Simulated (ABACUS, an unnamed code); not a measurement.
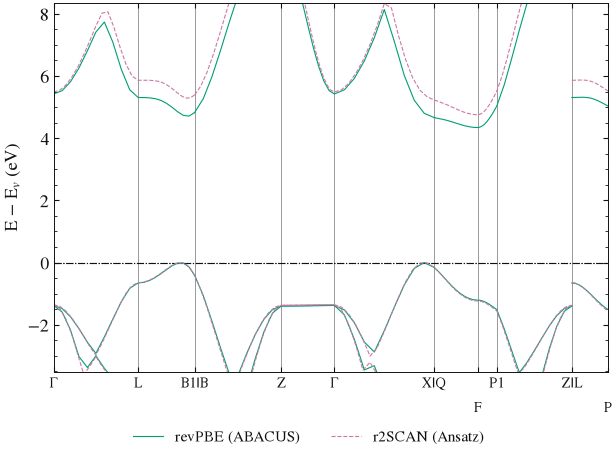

Band structures of BN, space group R3m, 2 atoms in the primitive cell (a = 2.502 Å, c = 10.119 Å (hexagonal axes)), by two methods on the same cell. Each is counted from its own valence-band top.

**What changes from one method to the other?**

revPBE (ABACUS) gives a gap of 4.34 eV along the path and r2SCAN (unnamed code) gives a gap of 4.76 eV along the path.

Settings. revPBE (ABACUS): SG15 ONCV 1.2 PBE, no spin polarisation, no spin-orbit coupling, 1143 eV cutoff, Fermi-Dirac smearing of 0.05 eV (ABACUS 3.10.1). r2SCAN (unnamed code): unnamed-code PAW, no spin polarisation, no spin-orbit coupling, 12×12×12 k mesh, 500 eV cutoff, Fermi-Dirac smearing of 0.05 eV (unnamed code).

In reduced coordinates of the cell that was run, L is (0.5, 0, 0), B1 is (0.5, 0.197, −0.197), B is (0.803, 0.5, 0.197), Z is (0.5, 0.5, 0.5), X is (0.349, 0, −0.349), Q is (0.651, 0.349, 0), F is (0.5, 0.5, 0), P1 is (0.651, 0.651, 0.197) and P is (0.803, 0.349, 0.349). Bands are joined in order of energy. The two runs differ in program as well. LDA, GGA and most meta-GGA functionals understate gaps. The usual form of BN is layered hexagonal. r2SCAN (unnamed code): the PAW data sets were made with another functional. revPBE (ABACUS): the density is read from an earlier self-consistent run, whose mesh may be coarse. revPBE (ABACUS): the potentials were made for another functional.

Wall time with 2 atoms in the input: r2SCAN band structure in the unnamed code, 5.5 s on 2 threads of Arm Neoverse V2. Time covers all that its run computed. The hosts were shared, and the unnamed code was a development build.
